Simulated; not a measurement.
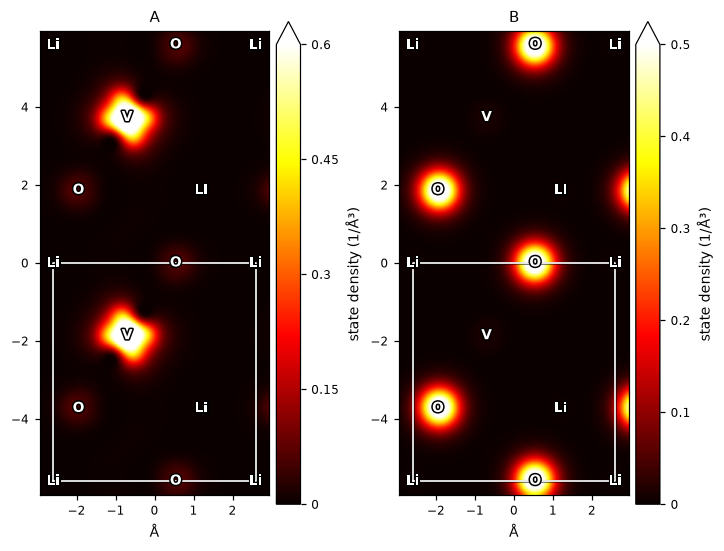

Li₂VO₂: densities of the states in two energy windows, on the (110) plane of the conventional cell.

Space group P-3m1; the calculation finds a residual pressure of about −7 GPa at this fixed cell; spin-polarised. Net moment 3.0 μB in the 5-atom cell of the calculation; other magnetic orders weren't tried. The cell comes from a database of computed structures, not from a measurement.

Level of theory: DFT r2SCAN, scalar-relativistic, plane waves, PAW.

Core electrons are frozen (PAW), so the fields are smoothed inside the atomic spheres.

```xyz
5
Lattice="3.2302 0.0000 0.0000 -1.6151 2.7974 0.0000 0.0000 0.0000 5.1931" Properties=species:S:1:pos:R:3 pbc="T T T"
Li    0.0000    1.8650    0.6993
Li    1.6151    0.9325    4.4938
V     0.0000    0.0000    2.5965
O     0.0000    1.8650    3.8437
O     1.6151    0.9325    1.3494
```

Question: Match the panels to the energy ranges (zero at the valence-band maximum): −20.8 to −20.0 eV and −1.6 to 0.0 eV.

Answer: Panel A: −1.6 to 0.0 eV, the whole upper valence band, mainly V 3d (90 %) and O 2p (10 %).
Panel B: −20.8 to −20.0 eV, a separate group of bands (semicore or deep states), mainly O 2s (90 %).
The characters are Löwdin shares on a minimal set of atomic orbitals.

Run times: of two timed runs behind this (inputs of 5 atoms), the shorter took 22 s of wall time and the longer 1.9 min, on 2 threads of AMD EPYC (Zen 3). Launch command: `dft run input.yaml --threads 2 --pin off --max-ram 4096MiB --backend cpu --events-out ev --progress --plain --runs-dir out`. The hosts were shared, and the program was a development build.
